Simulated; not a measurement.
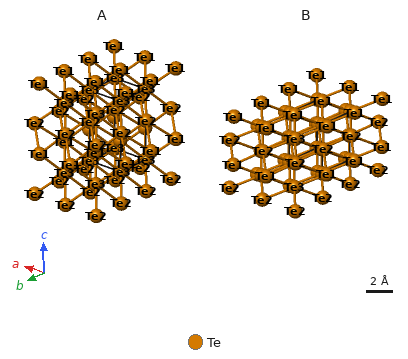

Two geometries of a crystal of Te (set up in C2/m), drawn at one scale. One is the start of a relaxation, the other its converged end. The picture is a ball-and-stick view of the cell of the calculation, repeated 1 × 2 × 1 with one cell outlined, seen from a free direction.

All numbers below come from DFT, PAW plane waves, PBE. (plane-wave cutoff 420 eV; k-point mesh 5 × 5 × 6; occupations fermi dirac; smearing width 0.1 eV; no spin polarisation; cell and atoms relaxed; force threshold 0.03 eV/Å; at most 40 steps)

Which geometry has the lower energy?

Structure A is the relaxed one. The start goes back to a measured structure. The largest moves relative to the cell, 0.085 Å, are those of Te1 and Te2. Te1 goes roughly along [−1 −2 1]. Cell: a 4.725 → 4.434 Å (−6.2 %), b 4.835 → 4.458 Å (−7.8 %), c 3.945 → 5.785 Å (+46.6 %), α 91.6° → 90.4°, γ 119.2° → 119.8°. Volume +26.2 %. Among the contacts that change: Te1–Te3 3.092 → 3.278 Å, Te1–Te2 3.234 → 3.414 Å, Te1–Te3 (another image) 2.981 → 3.107 Å, Te1–Te2 (another image) 3.027 → 3.103 Å. Among the angles between lasting bonds that change: Te2–Te1–Te3 79.0° → 97.0°, Te1–Te3–Te2 74.5° → 91.5°, Te3–Te1–Te3 105.5° → 88.5°. The space group stays C2/m (No. 12). Over 29 accepted moves (35 points after the start) the energy falls by 209 meV per atom. The largest force component goes from 0.46 to 0.015 eV/Å. Pressure: 10.49 GPa at the start and 0.01 GPa at the end. The line search rejected the trial steps at points 13, 26, 33 of the run, counted from 0. The SCF was repeated 3 times at an unchanged geometry on a basis and grid sized afresh for the cell, which shifted the energy by 9.3 meV per atom at most. The run took 4.5 min on 2 threads of Arm Neoverse N1, on a shared host, peak memory 0.46 GiB.
